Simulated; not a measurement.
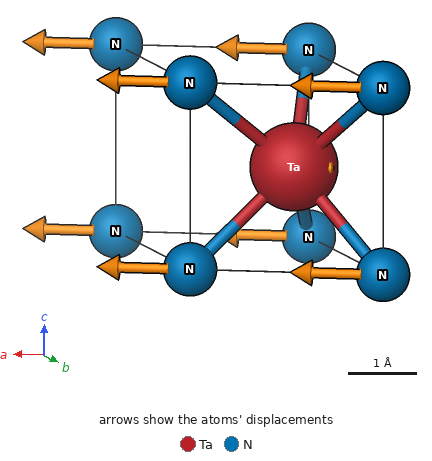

Lattice vibrations of solid TaN relaxed at 9 GPa, space group P-6m2 (No. 187), at the zone centre. The optical levels lie at 562 (×2), 597 cm⁻¹. One mode is drawn. The orange arrows give the relative displacements of the atoms. The picture is a ball-and-stick view of the cell of the calculation, seen from a free direction.

All numbers below come from DFT LDA, scalar-relativistic, plane waves, PAW. Settings: plane-wave cutoff 420 eV; k-point mesh 18 × 18 × 14; occupations fermi dirac; smearing width 0.15 eV; target pressure 9 GPa; no spin polarisation.

The frequencies depend somewhat on the k-mesh and the smearing.

To which level does it belong?

The level at 562 cm⁻¹. This is the E′ mode (doubly degenerate; one member of the set is drawn), the lowest optical level, infrared- and Raman-active by symmetry. The N sublattice moves against the Ta sublattice, along a; the kinetic energy is shared as N 93 %, Ta 7 %. In this calculation the crystal has no gap, so free carriers would screen its infrared response.

Time and hardware: the LDA phonon run behind this took 54 s of wall time on one thread of Intel Xeon Platinum 8488C (Sapphire Rapids), with a peak memory of 0.9 GiB. Launch command: `dft run input.yaml --threads 1 --pin off --max-ram 3072MiB --backend cpu --events-out ev --progress --plain --runs-dir out`. The host was shared, and the program was a development build.
